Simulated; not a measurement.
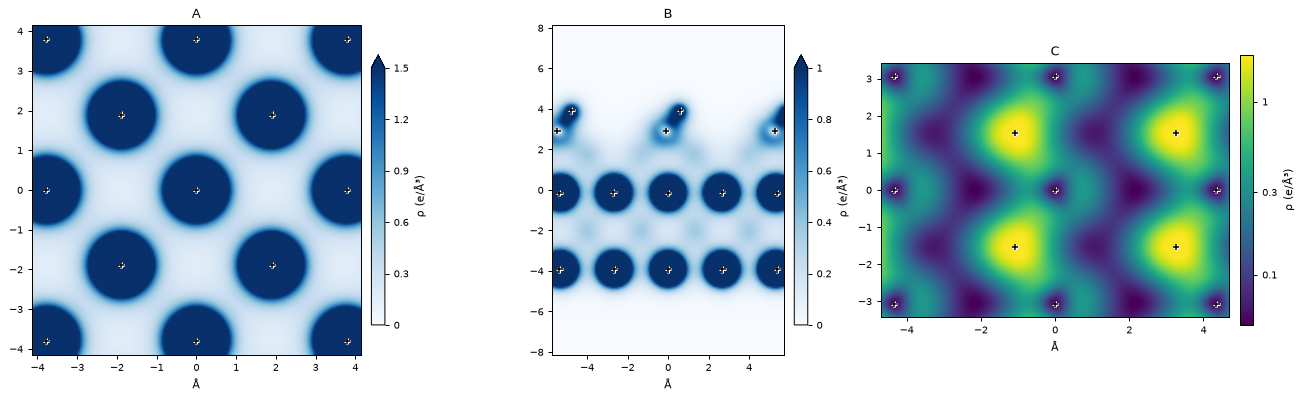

The valence charge density (pseudo) of 3 systems, each on a plane through atoms (crosses mark nuclei in the plane).

These are results of DFT PBE+D3(BJ), scalar-relativistic, plane waves, PAW, not measurements.

System 1: Rh, the (001) plane of the conventional cell. Space group Fm-3m; computed without spin polarisation.

```xyz
4
Lattice="3.7935 0.0000 0.0000 0.0000 3.7935 0.0000 0.0000 0.0000 3.7935" Properties=species:S:1:pos:R:3 pbc="T T T"
Rh    0.0000    0.0000    0.0000
Rh    1.8967    1.8967    0.0000
Rh    1.8967    0.0000    1.8967
Rh    0.0000    1.8967    1.8967
```

System 2: BH₃Rh₁₆ (slab), the (010) plane of the calculation cell, a cut from vacuum to vacuum. Relaxed with some atoms or directions held in place (force components of up to 0.5 eV/Å remain); computed without spin polarisation.

```
Rh B H
1.0
     5.36480    0.00000    0.00000
     0.00000    5.36480    0.00000
     0.00000    0.00000   24.89687
Rh B H
16 1 3
Direct
  0.25000 0.25000 0.34141
  0.25000 0.75000 0.34141
  0.75000 0.25000 0.34141
  0.75000 0.75000 0.34141
  0.50000 0.50000 0.41759
  0.50000 0.00000 0.41759
  0.00000 0.50000 0.41759
  0.00000 0.00000 0.41759
  0.75235 0.75007 0.49310
  0.74738 0.25004 0.49412
  0.25267 0.74993 0.49419
  0.25020 0.24992 0.49366
  0.99648 0.99576 0.57036
  0.99599 0.50410 0.57033
  0.49960 0.00032 0.56955
  0.49916 0.49936 0.56965
  0.23181 0.25080 0.61612
  0.36041 0.25298 0.65685
  0.06817 0.45291 0.63364
  0.07565 0.04387 0.63347
```

System 3: SiC, the (011) plane of the conventional cell. Space group F-43m.

```yaml
crystal:
  lattice:
    - [4.34871, 0.00000, 0.00000]
    - [0.00000, 0.00000, -4.34871]
    - [0.00000, 4.34871, 0.00000]
  atoms:
    - { symbol: Si, position: [0.50000, 0.50000, 0.00000] }
    - { symbol: Si, position: [0.00000, 0.50000, 0.50000] }
    - { symbol: Si, position: [0.00000, 0.00000, 0.00000] }
    - { symbol: Si, position: [0.50000, 0.00000, 0.50000] }
    - { symbol: C, position: [0.75000, 0.75000, 0.25000] }
    - { symbol: C, position: [0.25000, 0.75000, 0.75000] }
    - { symbol: C, position: [0.25000, 0.25000, 0.25000] }
    - { symbol: C, position: [0.75000, 0.25000, 0.75000] }
```

Which map belongs to which system?

Panel A is system 1, Rh: the plane holds Rh. Rh–Rh (2.68 Å): the density is about 0.36 e/Å³ at the midpoint. Panel B is system 2, BH₃Rh₁₆: the plane holds Rh, B and H. B–H (1.23 Å): the density is about 1.1 e/Å³ at the midpoint. Panel C is system 3, SiC: the plane holds Si and C. Si–C (1.88 Å): the density is about 0.89 e/Å³ at the midpoint.

Wall-clock times: PBE+D3(BJ) cell relaxation (2 runs), 2.2 to 2.8 s each on 2 to 4 threads; PBE+D3(BJ) relaxation (20 atoms), 11 min on 4 threads. They ran on various Arm Neoverse and Intel Xeon processors. Launch command of the longest: `dft run input.yaml --threads 4 --pin off --max-ram 10240MiB --backend cpu --events-out ev --progress --plain --runs-dir out`. The times give a sense of scale, and aren't a controlled comparison. The hosts were shared with other jobs. The program was a development build.
